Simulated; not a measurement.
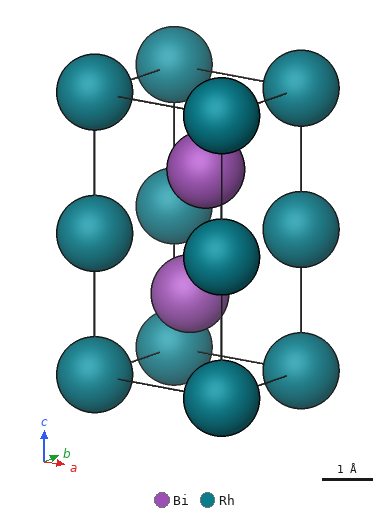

The crystal in a spheres-only representation, seen slightly off an axis. Atoms at the boundary of the conventional unit cell (the box) are drawn once for each face, edge or corner they touch. Cell: a = 4.17 Å, b = 4.17 Å, c = 5.72 Å, α = 90.00°, β = 90.00°, γ = 120.00°.

The structure comes from a structure as deposited in the Crystallography Open Database. Earlier steps of the study may have refined or changed the cell and positions. It went into a calculation with the program.

### What is this?

Formula: BiRh. The atoms follow space group P6_3/mmc (No. 194); the Bravais lattice is primitive hexagonal. Prototype: nickel arsenide (NiAs) type. Content of the cell: 2 Bi, 2 Rh (Z = 2). Every Bi atom has six Rh at about 2.8 Å as neighbours. Rh is coordinated by six Bi and two Rh in a distorted cubic arrangement (about 2.8 Å to Bi, 2.9 Å to Rh).

Electronic-structure method: unnamed code, DFT PBE, scalar-relativistic, plane waves, PAW. Parameters: a 420 eV plane-wave basis, a 12×12×8 sampling of the Brillouin zone, Gaussian smearing of 0.1 eV, no spin polarisation.

### Does it come out as a metal, or with a gap?

A metal: bands cross the Fermi level.

### State the Bader charges by element.

Bi +0.48 e; Rh -0.48 e.

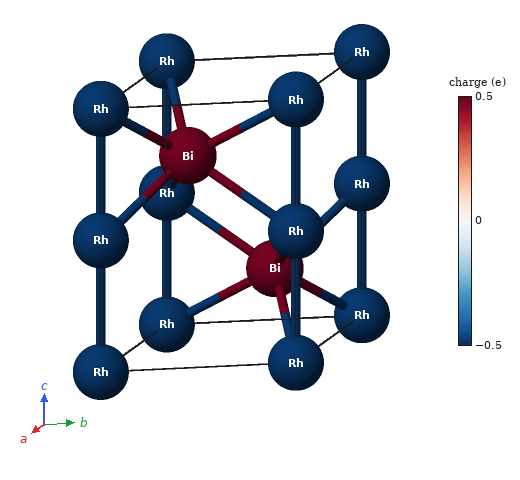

The atoms coloured by those charges. The run's cell of 4 atoms is drawn.

### Are forces and stress small enough to call this relaxed?

Yes. All forces vanish to within 0.01 eV/Å. The pressure is 0.0 GPa, close to zero.

The PBE single point behind this (4 atoms in its input) took 92 s of wall time on one thread (processor not recorded). The program was a development build.
